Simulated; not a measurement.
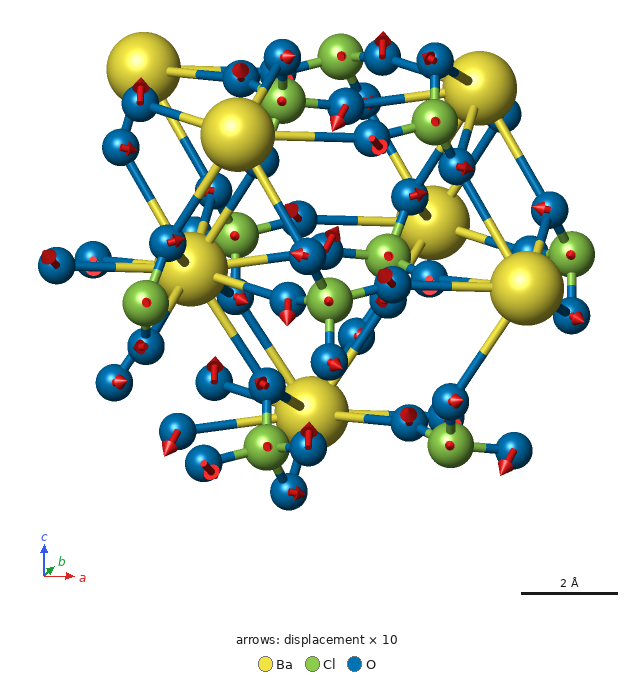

This is a relaxation of solid BaCl2O8 (set up in Fddd) (coarse preliminary run). The starting structure is drawn; red arrows show the displacements (the part carried along by the change of the cell is left out), magnified 10 times.

A ball-and-stick model of the atoms within 5.8 Å of the atom that moves most (axes of the conventional cell (4 times the calculation's cell)), seen slightly off an axis. Lengths and directions refer to the drawn axes.

Theory: DFT PBE, scalar-relativistic, plane waves, PAW. (plane-wave cutoff 420 eV; k-point mesh 4 × 4 × 4; occupations gaussian; smearing width 0.1 eV; no spin polarisation; cell and atoms relaxed; force threshold 0.05 eV/Å; at most 80 steps)

**Which element moves most?**

Oxygen: up to 0.074 Å, against 0.017 Å for chlorine.

**What did the optimiser do to the structure, and how much energy did it gain?**

After 7 accepted moves (10 points after the start) the energy has fallen by 24.8 meV per atom. Largest force component: 1.7 eV/Å at the start, 0.0071 eV/Å at the end. Pressure: 6.67 GPa at the start and 0.02 GPa at the end. The line search rejected the trial step at point 1 of the run, counted from 0. The SCF was repeated twice at an unchanged geometry on a basis and grid sized afresh for the cell, which shifted the energy by 3.9 meV per atom at most. The largest moves relative to the cell, 0.074 Å, are those of O atoms. Largest moves by element: O 0.074 Å, Cl 0.017 Å. Ba stays in place. The drawn cell changes as follows: a 7.286 → 7.500 Å (+2.9 %), b 11.688 → 11.836 Å (+1.3 %), c 14.304 → 14.670 Å (+2.6 %); the volume changes by +6.9 %. Near-neighbour distances that change, for instance: Ba–O 2.903 → 3.021 Å, Ba–O 2.939 → 2.992 Å, Cl–O 1.441 → 1.484 Å, Ba–O 2.901 → 2.934 Å. Bond angles that change, for instance: O–Cl–O 107.3° → 110.6°. The space group stays Fddd (No. 70). Cost: 2.3 min on 4 threads of Arm Neoverse V1 (shared host), peak memory 1.3 GiB.
